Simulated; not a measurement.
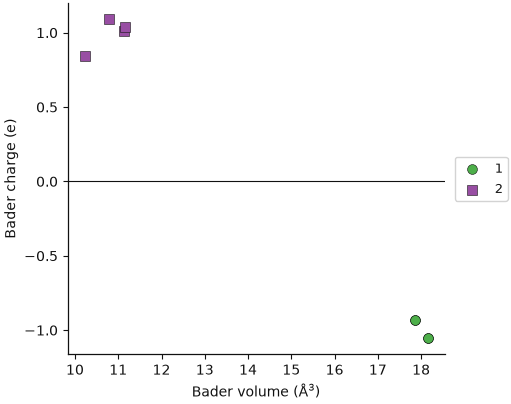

Bader charges of the atoms (positive: electrons lost), against the volumes of their basins.

Calculation on TiSi, space group Pmm2 (No. 25), 8 atoms in the cell, a database entry, rescaled.

Method: DFT with PBE, PAW plane waves, no spin polarisation, 9×5×7 k mesh, 420 eV cutoff, Fermi-Dirac smearing of 0.1 eV.

Which number is which element?

Answer. 1 is Si; 2 is Ti. The Bader charges are Ti from +0.84 to +1.09 e and Si from −1.06 to −0.93 e.

The atoms aren't at rest in this cell (largest force 3.6 eV/Å), so the relaxed material can differ. The cell is at 20 GPa in this functional.

Time and hardware: the run behind this (8 atoms in its input) took 2.1 min on one thread (processor not recorded). The program was a development build.
